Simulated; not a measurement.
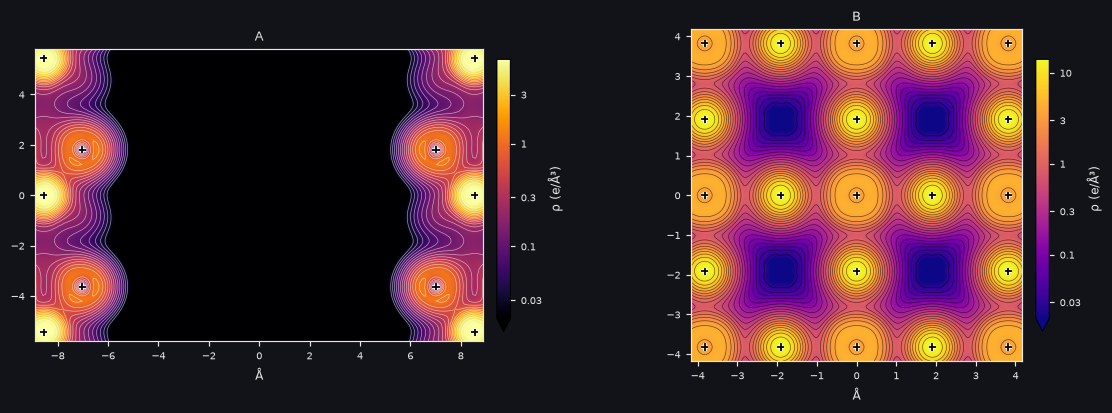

The valence pseudo-density of 2 systems, each on a plane through atoms (crosses mark nuclei in the plane).

Level of theory: Kohn-Sham DFT of a periodic cell, PBEsol, built-in PAW.

System 1: MoS$_{2}$, the (110) plane of the conventional cell. Space group P-6m2; a structure from a database of computed crystals, not necessarily the ambient phase; not relaxed (largest force 0.6 eV/Å).

```xyz
3
Lattice="3.1411 0.0000 0.0000 -1.5705 2.7203 0.0000 0.0000 0.0000 17.1003" Properties=species:S:1:pos:R:3 pbc="T T T"
Mo    0.0000    0.0000    0.0000
S     0.0000    1.8135   15.5700
S     0.0000    1.8135    1.5303
```

System 2: TaF$_{3}$, the (001) plane of the conventional cell. Space group Pm-3m; computed pressure about 35 GPa in this cell.

Match each panel to its system.

Panel A is system 1, MoS$_{2}$: the plane holds Mo and S. Mo–S (2.37 Å): ρ is about 0.64 e/Å³ halfway. Panel B is system 2, TaF$_{3}$: the plane holds Ta and F. Ta–F (1.91 Å): the density is about 0.9 e/Å³ at the midpoint.

Time and hardware: of two timed runs behind this (PBEsol single point; inputs of 3 to 4 atoms), the shorter took 4.6 s of wall time and the longer 8.4 s, on 1 to 2 threads of Intel Xeon at 2.3 GHz or Intel Xeon at 2.5 GHz (Skylake/Cascade Lake). The hosts were shared, so the times are rough. The program was a development build.
